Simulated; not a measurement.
Input file:

```
crystal:
  lattice:
    - [3.2828540801, 0.0, 0.0]
    - [-1.64142704, 2.8430350302, 0.0]
    - [0.0, 0.0, 32.6994735337]
  atoms:
    - { symbol: Se, position: [0.3333333333, 0.6666666667, 0.4487799587] }
    - { symbol: Mo, position: [0.0, 0.0, 0.5] }
    - { symbol: Se, position: [0.3333333333, 0.6666666667, 0.5512200413] }
  periodic: [true, true, false]
basis:
  ecutwfc: 420
kpoints:
  mp_grid: { grid: [9, 9, 1] }
hamiltonian:
  xc: pbe
  dispersion: d3bj
scf:
  occupations: { method: gaussian, width: 0.02 }
output:
  forces: true
  stress: true
  eigenvalues: true
  write_density: true
  write_potential: true
  elf: true
  volumetric_format: npy
relax:
  adjacent_minimum: "off"
  f_tol: 0.005
  max_steps: 80
  cell: { stress_2d_tol: 0.02 }
```

Command:

```sh
dft run input.yaml --threads 2 --pin off --max-ram 6144MiB --backend cpu --events-out ev --progress --plain --runs-dir out
```

The fields are those of the relaxed geometry.

Computed without spin polarisation.

Theory: DFT PBE+D3(BJ), scalar-relativistic, plane waves, PAW.

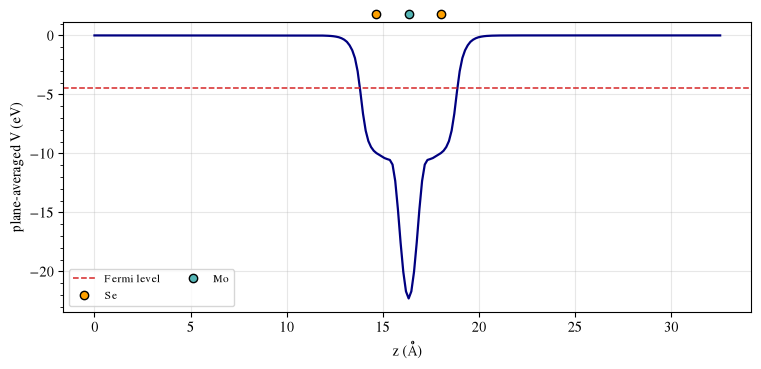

MoSe2 (slab). Plane average of the electrostatic potential (local pseudopotential plus Hartree) felt by an electron across the slab. Circles mark the heights of the atoms.

Q: How far above the Fermi level of the calculation is the vacuum level?

A: 4.5 eV. The slab has a gap, so where the Fermi level lies in it, or at its edge, is a convention, and this isn't a work function in the metallic sense.

Q: What are the slab's thickness and the vacuum gap?

A: The outermost nuclei are 3.4 Å apart, in 3 atomic planes; the rest of the cell's height, 29.3 Å, is vacuum.

Cost: the PBE+D3(BJ) cell relaxation behind this (3 atoms in its input) took 15 s (wall time) on 2 threads (processor not recorded). The program was a development build.
